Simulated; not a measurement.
**Phonon calculation of GdSF (part 1 of 2)**

- system: GdSF (6 atoms in the cell)
- method: DFT PBEsol, scalar-relativistic, plane waves, PAW, spin-polarised

The structure derives from an entry of the Crystallography Open Database. It belongs to a series of runs on one base structure; here: phonons by finite displacements. Figures and captions count atoms from 1; the log counts them from 0 in places.

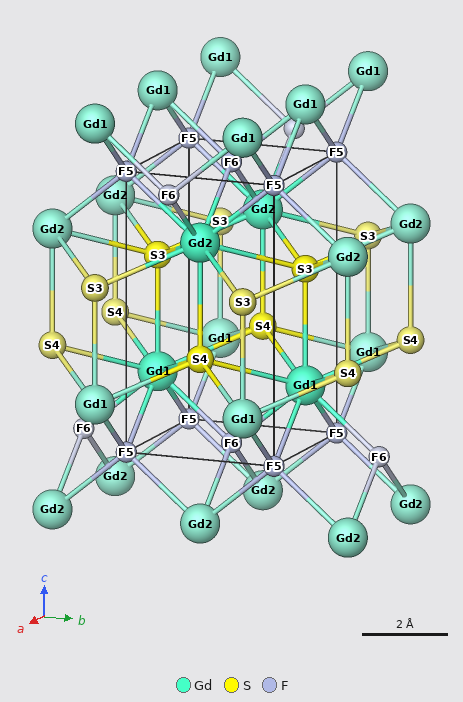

Figure 1. The input geometry (ball-and-stick view of the cell of the calculation, seen slightly off an axis; neighbours outside the cell are drawn fainter; atoms are numbered from 1 in the order of the input).

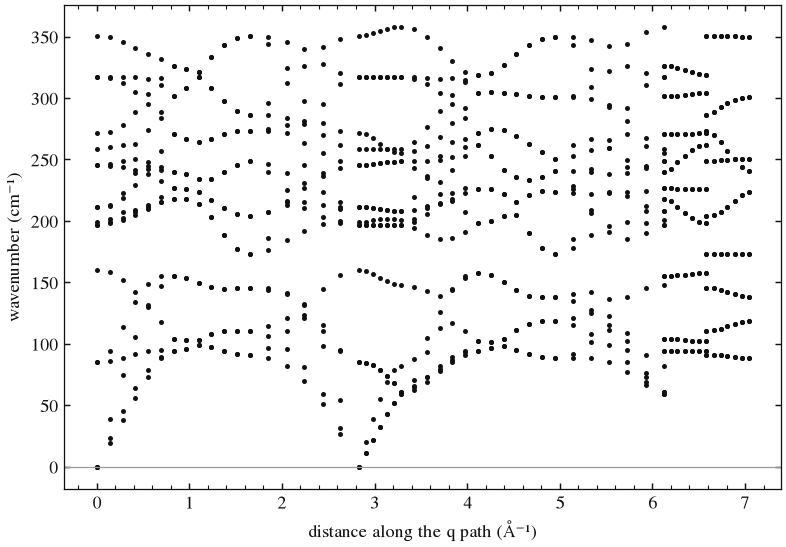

Figure 2. Phonon frequencies along the path of the input (imaginary ones negative). The highest is 358 cm⁻¹; no branch is clearly imaginary on this path.

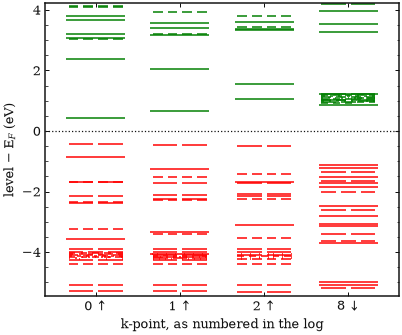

Figure 3. Kohn–Sham levels near the Fermi level (dotted) at the few k-points that the log prints; levels within 0.02 eV of each other stand side by side. Among these points the highest filled and lowest empty levels are 0.89 eV apart, which is the gap on the mesh.

The input and output of the run follow.

Input file
```yaml
crystal:
  lattice:
    - [3.7906725069, 0.0, 0.0]
    - [0.0, 3.7906725069, 0.0]
    - [0.0, 0.0, 6.8096282794]
  atoms:
    - { symbol: Gd, position: [0.5, 0.0, 0.2290379972], spin: 7.53 }
    - { symbol: Gd, position: [0.0, 0.5, 0.7709620028], spin: 7.53 }
    - { symbol: S, position: [0.5, 0.0, 0.6439375121] }
    - { symbol: S, position: [0.0, 0.5, 0.3560624879] }
    - { symbol: F, position: [0.0, 0.0, 0.0] }
    - { symbol: F, position: [0.5, 0.5, 0.0] }
basis:
  ecutwfc: 420
  ecutrho_ratio: 4
kpoints:
  mp_grid: { grid: [6, 6, 4] }
hamiltonian:
  xc: pbesol
scf:
  occupations: { method: gaussian, width: 0.05 }
  lower_state_search: "off"
output: {}
magnetization:
  spin_polarized: true
phonons:
  method: fd
  supercell: [2, 2, 1]
  qpath:
    path:
      - [[0.0, 0.0, 0.0], [0.0, 0.5, 0.0], [0.5, 0.5, 0.0], [0.0, 0.0, 0.0], [0.0, 0.0, 0.5], [0.0, 0.5, 0.5], [0.5, 0.5, 0.5], [0.0, 0.0, 0.5]]
      - [[0.0, 0.5, 0.0], [0.0, 0.5, 0.5]]
      - [[0.5, 0.5, 0.0], [0.5, 0.5, 0.5]]
    npoints: 6
  temperatures: { t_min: 0, t_max: 1000, t_step: 100 }
checkpoint:
  read: start.run
  write: ck
  compress: false
  write_wavefunctions: false
  write_every: 100000
```

Launch command:
```bash
dft run input.yaml --threads 4 --pin off --max-ram 8192MiB --backend cpu --events-out ev --progress --plain --runs-dir out
```

What the program printed
```
Engine: dft, aarch64-unknown-linux-gnu
Pseudopotentials: kind: paw
Pseudopotential: Gd, paw, valence charge 18, recommended cutoff 420 eV (normal), Gd.paw
Pseudopotential: S, paw, valence charge 6, recommended cutoff 420 eV (normal), S.paw
Pseudopotential: F, paw, valence charge 7, recommended cutoff 420 eV (normal), F.paw
Functional definition: PBEsol
  exchange = pbesol_x
  correlation = pbesol_c
the saved state is of the input's cell: this run first makes a single point of that cell from it, for its supercell to start from
Crystal: 6 atoms, lattice volume = 97.849 Å³
Basis set: ecut = 420 eV, 1895 PW (Γ), exchange–correlation on 54×54×96 points (8 copies of the dense FFT grid, shifted against one another)
Bands: 47, of which v1, the nominal top of the filled ones, is band 31 counted from 1 (30 counted from 0)
Symmetry: 16 space group operations
Space group: P4/nmm (ITA 129), of the structure as read, at distance tolerance 4.6e-5 Å
Magnetic group: BNS 129.411 (UNI 1071), of the structure as read, at distance tolerance 4.6e-5 Å
k-points: 30 of 144
Non-local potential: Gd, projectors of the file, l = 0: 3, l = 1: 2, l = 2: 2, l = 3: 3
Non-local potential: S, projectors of the file, l = 0: 2, l = 1: 2, l = 2: 2
Non-local potential: F, projectors of the file, l = 0: 2, l = 1: 2, l = 2: 1
PAW form: soft (Blöchl's): semilocal exchange-correlation on the pseudo side does not see the compensation charge
PAW frozen core: Gd, regenerated for the run's functional, and the local potential with it (the file was generated under x = pbe(κ = 0.804, μ = 0.2195149727645171), c = pbe(β = 0.06672455060314922))
PAW frozen core: S, regenerated for the run's functional, and the local potential with it (the file was generated under x = pbe(κ = 0.804, μ = 0.2195149727645171), c = pbe(β = 0.06672455060314922))
PAW frozen core: F, regenerated for the run's functional, and the local potential with it (the file was generated under x = pbe(κ = 0.804, μ = 0.2195149727645171), c = pbe(β = 0.06672455060314922))
PAW one-centre angular grid: Gd, 590 points (default); XC on 64 Gauss nodes
PAW one-centre angular grid: S, 110 points (default); XC on 64 Gauss nodes
PAW one-centre angular grid: F, 110 points (default); XC on 64 Gauss nodes
Initial density: read from a saved state, or passed on in memory by an earlier SCF of this step, an earlier step, the calling program or the single point that the run made first
Starting moments: Σ|m| = 15.06 μB on 2 of 6 sites; this step starts from the density that it was given
Initial wavefunctions: pseudopotential atomic-orbital guess
Functional: x = pbesol(κ = 0.804, μ = 0.12345679012345678), c = pbesol(β = 0.046)
SCF 1 converged in 3 iterations: F = -21839.356716 eV  dr2 = 7.57e-9
  greatest PAW one-centre occupation: 0.998 electrons in one spin orbital (limit 2), on the Gd atom at site 1 (counted from 0), in its partial waves of l = 0
Crystal: 24 atoms, lattice volume = 391.396 Å³
Basis set: ecut = 420 eV, 7623 PW (Γ), exchange–correlation on 108×108×96 points (8 copies of the dense FFT grid, shifted against one another)
Bands: 171, of which v1, the nominal top of the filled ones, is band 124 counted from 1 (123 counted from 0)
Symmetry: 64 space group operations
k-points: 9 of 36
Initial density: handed on by an earlier stage of this run
Starting moments: Σ|m| = 60.24 μB on 8 of 24 sites; this step starts from the density that it was given
Initial wavefunctions: those handed on with the density
SCF iter   1: F=—  HF=-87357.426863 eV  |F-HF|=—  |Δ(HF+E_count)|=         —  Δρ=4.43e-8 (↑4.05e-8 ↓4.43e-8)  dr2=2.33e-11  dr2_m=1.23e-12  M=56.000 μB ∫|m|=56.156 μB  β_m=0.30  ethr=1.00e-12  ⟨swp⟩=3.0  Hψ=8454  notcnv=0
preconditioner: auto → Resta (q_TF=auto, 2.529 Å⁻¹)  ε∞=6.8  [insulator: Δε(μ)=0.888 eV  Ē_g=11.834 eV  σ=0.050 eV  W_gap=1.00  n_scr=104 (ndim 8)  ℏωp=28.6 eV  f_vac=0.000  D(μ)=0.00/eV (n_scr^D=0)  ε∞_Penn≈6.8]
spin=Collinear: Resta preconditioning applied to the charge; magnetization (m = ρ↑ − ρ↓) channel mixes plain (no charge-response kernel on spin).
SCF iter   2: F=-87357.426863 eV  HF=-87357.426863 eV  |F-HF|=1.46e-11  |Δ(HF+E_count)|=  1.46e-11  Δρ=3.91e-8 (↑3.06e-8 ↓3.91e-8)  dr2=1.51e-11  dr2_m=6.69e-13  M=56.000 μB ∫|m|=56.156 μB  ethr=1.00e-12  ⟨swp⟩=3.2  Hψ=6750  notcnv=0
SCF 2 converged in 2 iterations: F = -87357.426863 eV  dr2 = 1.51e-11
  greatest PAW one-centre occupation: 0.998 electrons in one spin orbital (limit 2), on the Gd atom at site 19 (counted from 0), in its partial waves of l = 0
Symmetry: 1 space group operations
k-points: 19 of 36 (time reversal used)
iter 1 solved again at ethr=3.02e-8 eV; its pass at ethr=3.10e-3 eV (dr2=7.50e-5 eV) is discarded
SCF iter   1: F=—  HF=-87357.426494 eV  |F-HF|=—  |Δ(HF+E_count)|=         —  Δρ=7.39e-5 (↑7.39e-5 ↓7.31e-5)  dr2=5.73e-5  dr2_m=1.17e-7  M=56.000 μB ∫|m|=56.156 μB  β_m=0.30  ethr=3.02e-8  ⟨swp⟩=2.3  Hψ=24086  notcnv=0  defer=39
spin=Collinear: Resta preconditioning applied to the charge; magnetization (m = ρ↑ − ρ↓) channel mixes plain (no charge-response kernel on spin).
SCF iter   2: F=—  HF=-87357.426481 eV  |F-HF|=—  |Δ(HF+E_count)|=   1.26e-5  Δρ=4.97e-5 (↑4.97e-5 ↓4.93e-5)  dr2=2.70e-5  dr2_m=3.47e-8  M=56.000 μB ∫|m|=56.156 μB  β_m=0.61  ethr=2.31e-8  ⟨swp⟩=1.0  Hψ=6020  notcnv=0  defer=39
SCF iter   3: F=—  HF=-87357.426469 eV  |F-HF|=—  |Δ(HF+E_count)|=   1.19e-5  Δρ=7.68e-6 (↑7.68e-6 ↓6.92e-6)  dr2=9.54e-7  dr2_m=3.90e-9  M=56.000 μB ∫|m|=56.156 μB  β_m=0.55  ethr=1.09e-8  ⟨swp⟩=2.0  Hψ=10416  notcnv=0  defer=39
SCF iter   4: F=—  HF=-87357.426847 eV  |F-HF|=—  |Δ(HF+E_count)|=   3.78e-4  Δρ=4.19e-6 (↑3.95e-6 ↓4.19e-6)  dr2=2.05e-7  dr2_m=3.57e-9  M=56.000 μB ∫|m|=56.156 μB  β_m=0.71  ethr=3.85e-10  ⟨swp⟩=2.1  Hψ=10400  notcnv=0  defer=39
SCF iter   5: F=—  HF=-87357.426847 eV  |F-HF|=—  |Δ(HF+E_count)|=   4.57e-8  Δρ=1.09e-6 (↑1.09e-6 ↓1.01e-6)  dr2=1.83e-8  dr2_m=8.64e-11  M=56.000 μB ∫|m|=56.156 μB  β_m=0.77  ethr=8.25e-11  ⟨swp⟩=2.0  Hψ=8895  notcnv=0  defer=39
SCF iter   6: F=—  HF=-87357.426847 eV  |F-HF|=—  |Δ(HF+E_count)|=   2.18e-9  Δρ=4.12e-7 (↑4.12e-7 ↓4.11e-7)  dr2=3.72e-9  dr2_m=1.44e-11  M=56.000 μB ∫|m|=56.156 μB  β_m=0.87  ethr=7.39e-12  ⟨swp⟩=2.4  Hψ=9955  notcnv=0  defer=39
SCF iter   7: F=—  HF=-87357.426847 eV  |F-HF|=—  |Δ(HF+E_count)|=  2.62e-10  Δρ=4.09e-7 (↑3.98e-7 ↓4.09e-7)  dr2=1.72e-9  dr2_m=8.88e-12  M=56.000 μB ∫|m|=56.156 μB  β_m=0.70  ethr=1.50e-12  ⟨swp⟩=2.0  Hψ=10516  notcnv=0  defer=39
SCF iter   8: F=—  HF=-87357.426847 eV  |F-HF|=—  |Δ(HF+E_count)|=  5.82e-10  Δρ=1.01e-7 (↑1.01e-7 ↓9.33e-8)  dr2=1.13e-10  dr2_m=2.82e-12  M=56.000 μB ∫|m|=56.156 μB  β_m=0.80  ethr=1.00e-12  ⟨swp⟩=2.2  Hψ=9766  notcnv=0  defer=39
SCF iter   9: F=—  HF=-87357.426847 eV  |F-HF|=—  |Δ(HF+E_count)|=  4.51e-10  Δρ=7.05e-8 (↑6.92e-8 ↓7.05e-8)  dr2=5.86e-11  dr2_m=1.40e-13  M=56.000 μB ∫|m|=56.156 μB  β_m=0.67  ethr=1.00e-12  ⟨swp⟩=1.0  Hψ=6020  notcnv=0  defer=39
SCF iter  10: F=-87357.426847 eV  HF=-87357.426847 eV  |F-HF|=1.46e-11  |Δ(HF+E_count)|=  1.46e-11  Δρ=1.81e-8 (↑1.81e-8 ↓1.43e-8)  dr2=3.90e-12  dr2_m=6.88e-14  M=56.000 μB ∫|m|=56.156 μB  ethr=1.00e-12  ⟨swp⟩=5.1  Hψ=30338  notcnv=0
SCF 3 converged in 10 iterations: F = -87357.426847 eV  dr2 = 3.90e-12
  greatest PAW one-centre occupation: 0.998 electrons in one spin orbital (limit 2), on the Gd atom at site 0 (counted from 0), in its partial waves of l = 0
Symmetry: 2 space group operations
k-points: 14 of 36 (time reversal used)
iter 1 solved again at ethr=7.02e-9 eV; its pass at ethr=3.10e-3 eV (dr2=1.74e-5 eV) is discarded
SCF iter   1: F=—  HF=-87357.426847 eV  |F-HF|=—  |Δ(HF+E_count)|=         —  Δρ=2.33e-5 (↑2.20e-5 ↓2.33e-5)  dr2=2.06e-5  dr2_m=7.78e-8  M=56.000 μB ∫|m|=56.156 μB  β_m=0.30  ethr=7.02e-9  ⟨swp⟩=3.0  Hψ=17357  notcnv=0  defer=29
spin=Collinear: Resta preconditioning applied to the charge; magnetization (m = ρ↑ − ρ↓) channel mixes plain (no charge-response kernel on spin).
SCF iter   2: F=—  HF=-87357.426844 eV  |F-HF|=—  |Δ(HF+E_count)|=   2.61e-6  Δρ=1.63e-5 (↑1.62e-5 ↓1.63e-5)  dr2=9.53e-6  dr2_m=2.67e-8  M=56.000 μB ∫|m|=56.156 μB  β_m=0.61  ethr=7.02e-9  ⟨swp⟩=1.8  Hψ=4546  notcnv=0  defer=29
SCF iter   3: F=—  HF=-87357.426842 eV  |F-HF|=—  |Δ(HF+E_count)|=   2.28e-6  Δρ=6.27e-6 (↑6.27e-6 ↓5.53e-6)  dr2=8.03e-7  dr2_m=3.67e-9  M=56.000 μB ∫|m|=56.156 μB  β_m=0.52  ethr=3.84e-9  ⟨swp⟩=2.0  Hψ=6241  notcnv=0  defer=29
SCF iter   4: F=—  HF=-87357.426841 eV  |F-HF|=—  |Δ(HF+E_count)|=   2.68e-7  Δρ=2.84e-6 (↑2.31e-6 ↓2.84e-6)  dr2=8.84e-8  dr2_m=3.97e-9  M=56.000 μB ∫|m|=56.156 μB  β_m=0.75  ethr=3.24e-10  ⟨swp⟩=2.2  Hψ=7715  notcnv=0  defer=29
SCF iter   5: F=—  HF=-87357.426841 eV  |F-HF|=—  |Δ(HF+E_count)|=   6.72e-9  Δρ=6.56e-7 (↑6.56e-7 ↓5.37e-7)  dr2=5.29e-9  dr2_m=7.99e-11  M=56.000 μB ∫|m|=56.156 μB  β_m=0.75  ethr=3.56e-11  ⟨swp⟩=2.1  Hψ=7702  notcnv=0  defer=29
SCF iter   6: F=—  HF=-87357.426841 eV  |F-HF|=—  |Δ(HF+E_count)|=  4.07e-10  Δρ=2.63e-7 (↑2.63e-7 ↓2.51e-7)  dr2=8.65e-10  dr2_m=1.92e-11  M=56.000 μB ∫|m|=56.156 μB  β_m=0.79  ethr=2.13e-12  ⟨swp⟩=2.0  Hψ=7682  notcnv=0  defer=29
SCF iter   7: F=—  HF=-87357.426841 eV  |F-HF|=—  |Δ(HF+E_count)|=  2.91e-11  Δρ=1.72e-7 (↑1.61e-7 ↓1.72e-7)  dr2=3.31e-10  dr2_m=3.08e-12  M=56.000 μB ∫|m|=56.156 μB  β_m=0.74  ethr=1.00e-12  ⟨swp⟩=2.0  Hψ=6915  notcnv=0  defer=29
SCF iter   8: F=—  HF=-87357.426841 eV  |F-HF|=—  |Δ(HF+E_count)|=  2.04e-10  Δρ=5.58e-8 (↑5.21e-8 ↓5.58e-8)  dr2=4.51e-11  dr2_m=2.28e-13  M=56.000 μB ∫|m|=56.156 μB  β_m=0.72  ethr=1.00e-12  ⟨swp⟩=1.6  Hψ=5412  notcnv=0  defer=29
SCF iter   9: F=—  HF=-87357.426841 eV  |F-HF|=—  |Δ(HF+E_count)|=  1.46e-11  Δρ=2.81e-8 (↑2.81e-8 ↓2.64e-8)  dr2=1.14e-11  dr2_m=6.65e-14  M=56.000 μB ∫|m|=56.156 μB  β_m=0.66  ethr=1.00e-12  ⟨swp⟩=1.0  Hψ=4437  notcnv=0  defer=29
SCF iter  10: F=-87357.426841 eV  HF=-87357.426841 eV  |F-HF|=1.46e-11  |Δ(HF+E_count)|=    0.00e0  Δρ=7.93e-9 (↑7.79e-9 ↓7.93e-9)  dr2=1.43e-12  dr2_m=1.42e-14  M=56.000 μB ∫|m|=56.156 μB  ethr=1.00e-12  ⟨swp⟩=5.4  Hψ=18610  notcnv=0
SCF 4 converged in 10 iterations: F = -87357.426841 eV  dr2 = 1.43e-12
iter 1 solved again at ethr=1.00e-12 eV; its pass at ethr=3.10e-3 eV (dr2=1.94e-10 eV) is discarded
SCF iter   1: F=—  HF=-87357.426840 eV  |F-HF|=—  |Δ(HF+E_count)|=         —  Δρ=1.29e-7 (↑1.29e-7 ↓1.23e-7)  dr2=2.27e-10  dr2_m=3.39e-12  M=56.000 μB ∫|m|=56.155 μB  β_m=0.30  ethr=1.00e-12  ⟨swp⟩=3.0  Hψ=18629  notcnv=0  defer=5
spin=Collinear: Resta preconditioning applied to the charge; magnetization (m = ρ↑ − ρ↓) channel mixes plain (no charge-response kernel on spin).
SCF iter   2: F=—  HF=-87357.426840 eV  |F-HF|=—  |Δ(HF+E_count)|=  2.91e-11  Δρ=9.78e-8 (↑9.78e-8 ↓9.29e-8)  dr2=1.23e-10  dr2_m=1.74e-12  M=56.000 μB ∫|m|=56.155 μB  β_m=0.62  ethr=1.00e-12  ⟨swp⟩=1.0  Hψ=4437  notcnv=0  defer=5
SCF iter   3: F=—  HF=-87357.426840 eV  |F-HF|=—  |Δ(HF+E_count)|=  1.46e-11  Δρ=2.76e-8 (↑2.76e-8 ↓2.75e-8)  dr2=1.50e-11  dr2_m=1.42e-13  M=56.000 μB ∫|m|=56.155 μB  β_m=0.56  ethr=1.00e-12  ⟨swp⟩=1.0  Hψ=4437  notcnv=0  defer=5
SCF iter   4: F=-87357.426840 eV  HF=-87357.426840 eV  |F-HF|=0.00e0  |Δ(HF+E_count)|=  1.46e-11  Δρ=1.11e-8 (↑1.03e-8 ↓1.11e-8)  dr2=2.36e-12  dr2_m=2.63e-14  M=56.000 μB ∫|m|=56.155 μB  ethr=1.00e-12  ⟨swp⟩=6.1  Hψ=19887  notcnv=0
SCF 5 converged in 4 iterations: F = -87357.426840 eV  dr2 = 2.36e-12
  greatest PAW one-centre occupation: 0.998 electrons in one spin orbital (limit 2), on the Gd atom at site 18 (counted from 0), in its partial waves of l = 0
iter 1 solved again at ethr=1.64e-8 eV; its pass at ethr=3.10e-3 eV (dr2=4.06e-5 eV) is discarded
SCF iter   1: F=—  HF=-87357.426477 eV  |F-HF|=—  |Δ(HF+E_count)|=         —  Δρ=5.95e-5 (↑5.95e-5 ↓5.85e-5)  dr2=5.72e-5  dr2_m=9.73e-8  M=56.000 μB ∫|m|=56.155 μB  β_m=0.30  ethr=1.64e-8  ⟨swp⟩=3.0  Hψ=21080  notcnv=0  defer=30
spin=Collinear: Resta preconditioning applied to the charge; magnetization (m = ρ↑ − ρ↓) channel mixes plain (no charge-response kernel on spin).
SCF iter   2: F=—  HF=-87357.426467 eV  |F-HF|=—  |Δ(HF+E_count)|=   9.27e-6  Δρ=4.10e-5 (↑4.10e-5 ↓4.03e-5)  dr2=2.63e-5  dr2_m=3.44e-8  M=56.000 μB ∫|m|=56.156 μB  β_m=0.61  ethr=1.64e-8  ⟨swp⟩=1.2  Hψ=4483  notcnv=0  defer=30
SCF iter   3: F=—  HF=-87357.426460 eV  |F-HF|=—  |Δ(HF+E_count)|=   7.26e-6  Δρ=6.83e-6 (↑6.83e-6 ↓5.69e-6)  dr2=6.37e-7  dr2_m=6.02e-9  M=56.000 μB ∫|m|=56.155 μB  β_m=0.59  ethr=1.06e-8  ⟨swp⟩=2.0  Hψ=7460  notcnv=0  defer=30
SCF iter   4: F=—  HF=-87357.426834 eV  |F-HF|=—  |Δ(HF+E_count)|=   3.74e-4  Δρ=3.56e-6 (↑3.56e-6 ↓3.14e-6)  dr2=1.72e-7  dr2_m=1.90e-9  M=56.000 μB ∫|m|=56.156 μB  β_m=0.66  ethr=2.57e-10  ⟨swp⟩=2.0  Hψ=7825  notcnv=0  defer=30
SCF iter   5: F=—  HF=-87357.426834 eV  |F-HF|=—  |Δ(HF+E_count)|=   5.08e-8  Δρ=1.21e-6 (↑1.21e-6 ↓1.17e-6)  dr2=1.60e-8  dr2_m=7.97e-11  M=56.000 μB ∫|m|=56.156 μB  β_m=0.65  ethr=6.95e-11  ⟨swp⟩=2.0  Hψ=7823  notcnv=0  defer=30
SCF iter   6: F=—  HF=-87357.426834 eV  |F-HF|=—  |Δ(HF+E_count)|=   2.33e-9  Δρ=5.75e-7 (↑5.75e-7 ↓4.81e-7)  dr2=3.64e-9  dr2_m=3.60e-11  M=56.000 μB ∫|m|=56.156 μB  β_m=0.75  ethr=6.44e-12  ⟨swp⟩=2.0  Hψ=7434  notcnv=0  defer=30
SCF iter   7: F=—  HF=-87357.426834 eV  |F-HF|=—  |Δ(HF+E_count)|=  8.73e-11  Δρ=2.76e-7 (↑2.74e-7 ↓2.76e-7)  dr2=9.21e-10  dr2_m=4.67e-12  M=56.000 μB ∫|m|=56.156 μB  β_m=0.70  ethr=1.47e-12  ⟨swp⟩=2.0  Hψ=7718  notcnv=0  defer=30
SCF iter   8: F=—  HF=-87357.426834 eV  |F-HF|=—  |Δ(HF+E_count)|=  8.73e-11  Δρ=8.69e-8 (↑8.69e-8 ↓8.65e-8)  dr2=1.04e-10  dr2_m=1.80e-12  M=56.000 μB ∫|m|=56.156 μB  β_m=0.68  ethr=1.00e-12  ⟨swp⟩=2.2  Hψ=6789  notcnv=0  defer=30
SCF iter   9: F=—  HF=-87357.426834 eV  |F-HF|=—  |Δ(HF+E_count)|=  3.06e-10  Δρ=4.60e-8 (↑4.60e-8 ↓3.90e-8)  dr2=2.84e-11  dr2_m=3.76e-13  M=56.000 μB ∫|m|=56.156 μB  β_m=0.71  ethr=1.00e-12  ⟨swp⟩=1.0  Hψ=4437  notcnv=0  defer=30
SCF iter  10: F=-87357.426834 eV  HF=-87357.426834 eV  |F-HF|=0.00e0  |Δ(HF+E_count)|=  1.46e-11  Δρ=1.20e-8 (↑1.20e-8 ↓1.19e-8)  dr2=2.58e-12  dr2_m=6.65e-15  M=56.000 μB ∫|m|=56.156 μB  ethr=1.00e-12  ⟨swp⟩=5.1  Hψ=21523  notcnv=0
SCF 6 converged in 10 iterations: F = -87357.426834 eV  dr2 = 2.58e-12
  greatest PAW one-centre occupation: 0.998 electrons in one spin orbital (limit 2), on the Gd atom at site 6 (counted from 0), in its partial waves of l = 0
iter 1 solved again at ethr=1.00e-12 eV; its pass at ethr=3.10e-3 eV (dr2=1.79e-9 eV) is discarded
```

The PBEsol phonon run behind this took 4.9 min of wall time on 4 threads of Arm Neoverse V2, with a peak memory of 3 GiB. The host was shared, so the time is rough. The program was a development build.
